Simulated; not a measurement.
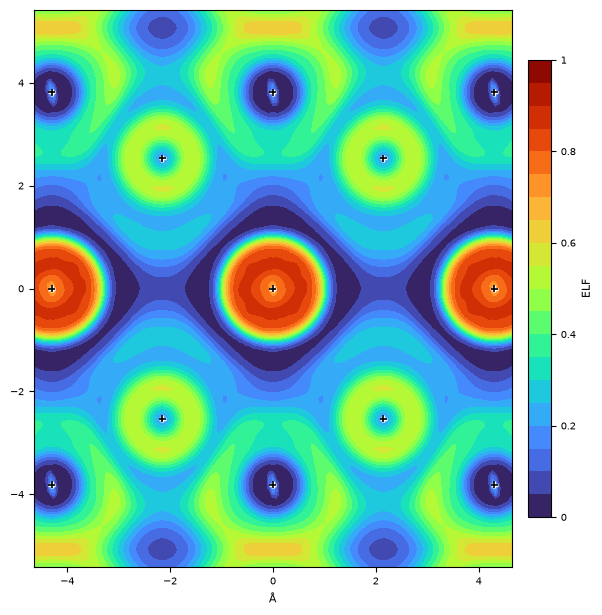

The ELF on a plane through atoms (crosses mark nuclei in the plane).

The calculation used DFT r2SCAN, scalar-relativistic, plane waves, PAW.

Candidates:
A. TiO2, a = 4.80 Å, b = 4.87 Å, c = 5.04 Å, α = 90.00°, β = 99.88°, γ = 90.00°. Space group P2₁/c; a structure from a database of computed crystals, not necessarily the ambient phase; computed without spin polarisation.
B. AlGaAs2, a = 4.01 Å, b = 4.01 Å, c = 19.65 Å, α = 90.00°, β = 90.00°, γ = 120.00°. Space group R3m; a structure from a database of computed crystals, not necessarily the ambient phase.
C. CaGe2Pd2, a = 4.30 Å, b = 4.30 Å, c = 10.14 Å, α = 90.00°, β = 90.00°, γ = 90.00°. Space group I4/mmm; a structure from a database of computed crystals, not necessarily the ambient phase.

Which system is this?

Candidate C: CaGe2Pd2 on the (100) plane of the conventional cell, which holds Ca, Ge and Pd. Ge–Pd (2.50 Å): the ELF is about 0.35 at the midpoint: no shared electron pair shows on this line. Ca–Pd (3.32 Å): the ELF is about 0.20 at the midpoint (no localised pair shows between them).

Wall time of the runs: r2SCAN cell relaxation (4 atoms), 2.3 min on one thread of Intel Xeon 6975P-C (Granite Rapids); r2SCAN single point (2 runs, 5 to 12 atoms), 4.7 to 5.2 min each on 2 threads of AMD EPYC (Zen 3). The times give a sense of scale, and aren't a controlled comparison. The hosts were shared with other jobs. The program was a development build.
